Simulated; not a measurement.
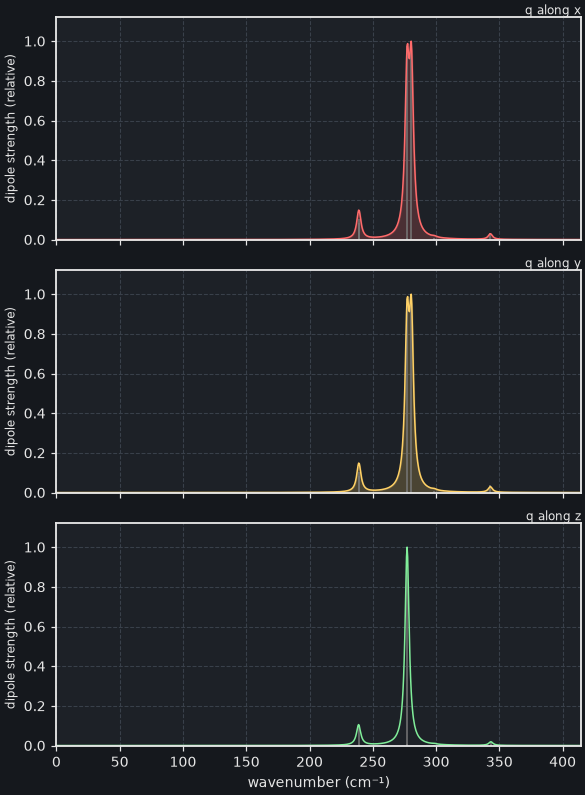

The figure shows the polar optical modes, transverse and longitudinal, for each direction of approach to the zone centre. Lines are broadened by Lorentzians of 4 cm⁻¹ full width; each panel is scaled to its strongest line.

Method: optical phonons of an insulator on the approach to the zone centre along x, y and z with the field of polar modes, imaginary frequencies are negative; plane waves with PAW datasets. Level: PBE, no spin polarisation.

Q: For which of these solids was it computed?
A. GeF₂, P2_12_12_1 (No. 19), 18.9 Å³/atom
B. Ga₄AsP₃, P-43m (No. 215), 21.5 Å³/atom
C. Mo₃WSe₈, P-6m2 (No. 187), 25.9 Å³/atom

A: C, Mo₃WSe₈: strongest line at 277.1, highest clear line at 280.5 cm⁻¹. The others give: GeF₂, strongest line at 505.6, highest clear line at 542.8 cm⁻¹; Ga₄AsP₃, strongest line at 338.6, highest clear line at 365.3 cm⁻¹.

For Ga₄AsP₃, limits of the calculation: response not fully shown to be converged on the k mesh.

Timing: 3 timed runs behind this (PBE phonon) took 4.7 to 33 min of wall time each, on 1 to 4 threads of Arm Neoverse V1 or Intel Xeon 6975P-C (Granite Rapids). The hosts were shared with other jobs. The program was a development build.
